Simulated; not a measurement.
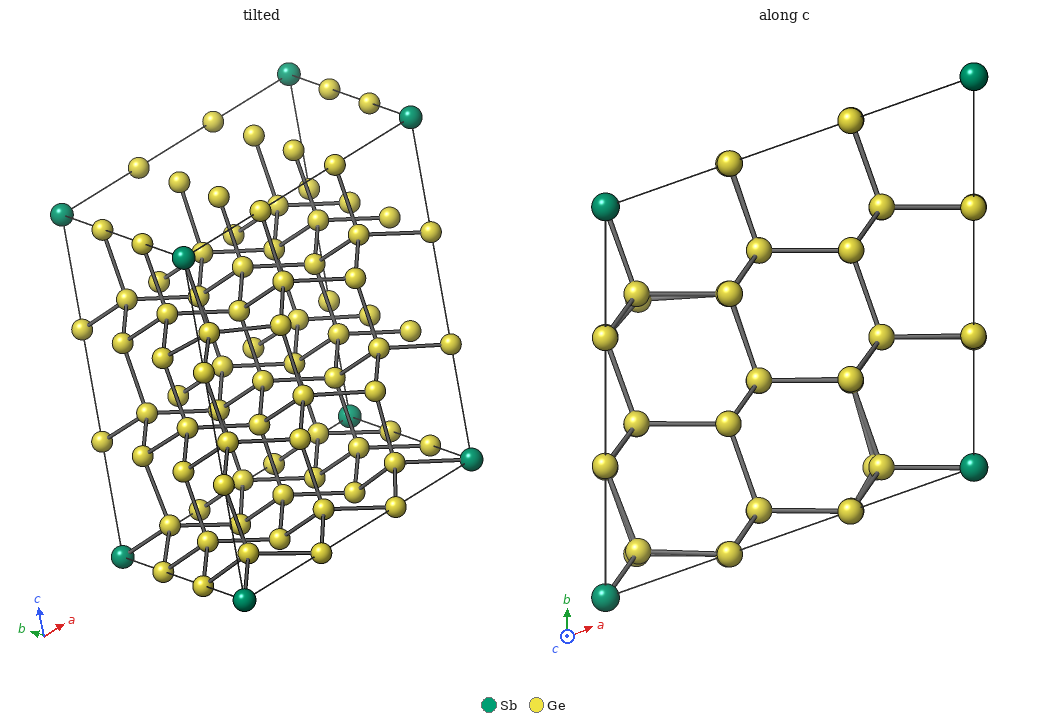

We look at a ball-and-stick model of the crystal slightly off an axis and along the c axis. The wireframe shows the simulation cell.

It has the composition Ge₅₃Sb. The symmetry is that of F-43m (No. 216), on a face-centred cubic lattice. Content of the cell: 53 Ge, 1 Sb (Z = 1). Each Sb is bonded to four Ge in a tetrahedral arrangement. The coordination, counted out to bonding distance, is Ge 4. The bonds build a three-dimensional framework.

Its origin is a structure as deposited in the Crystallography Open Database, repeated into a supercell with a point defect put in. The atoms were relaxed in a fixed cell with DFT, PBE, plane-wave PAW, scalar-relativistic, frozen cores.

At this level of theory the cell isn't at rest (compressed, at 4 GPa), so its distances can differ from those at equilibrium, the more so the softer the solid.

The run behind this (54 atoms in its input) took 3.8 min of wall time on 4 threads of Intel Xeon 6975P-C (Granite Rapids), with a peak memory of 5.5 GiB. The host was shared, and the program was a development build.
